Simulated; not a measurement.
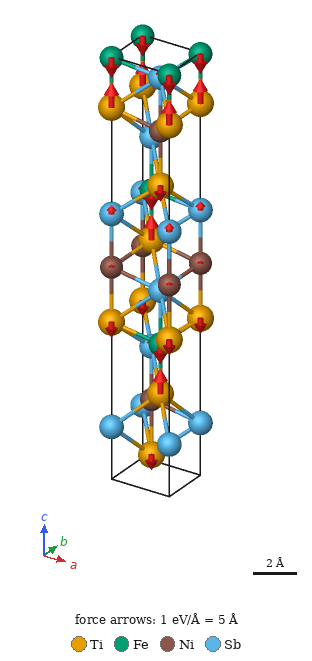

A changed version of a crystal of Ti₂FeNiSb₂ (built on the database structure type) at its r2SCAN-relaxed geometry, with the computed forces as red arrows. A ball-and-stick model of the conventional cell (3 times the calculation's cell), seen slightly off an axis. Lengths and directions refer to the drawn axes.

Method: DFT, HSE06, plane waves, PAW. Set-up: plane-wave cutoff 420 eV; k-point mesh 4 × 4 × 4; occupations fixed; no spin polarisation.

**Where do the forces point?**

All lengths are scaled by +1.8 % (volume +5.3 %). The atoms were relaxed with r2SCAN under that strain, and this is a single point on that geometry. The energy rises by 33.9 meV per atom. Pressure: −2.7 GPa before, −9.3 GPa after. The principal stresses (compression positive) are −9.6 GPa along c and −9.2 GPa across it. The largest force is 0.25 eV/Å, on a Ti atom. Near-neighbour distances before and after: Sb–Ti 3.005 → 3.066 Å, Ni–Ti 2.617 → 2.676 Å, Sb–Ti 2.965 → 3.021 Å, Fe–Sb 2.559 → 2.612 Å. The space group stays R3m (No. 160).

Of two timed runs behind this (HSE06 single point; inputs of 6 atoms), the shorter took 3.1 min of wall time and the longer 3.2 min, on 4 threads of Arm Neoverse V1. Launch command: `dft run input.yaml --threads 4 --pin off --max-ram 4608MiB --backend cpu --events-out ev --progress --plain --runs-dir out`. The hosts were shared, and the program was a development build.
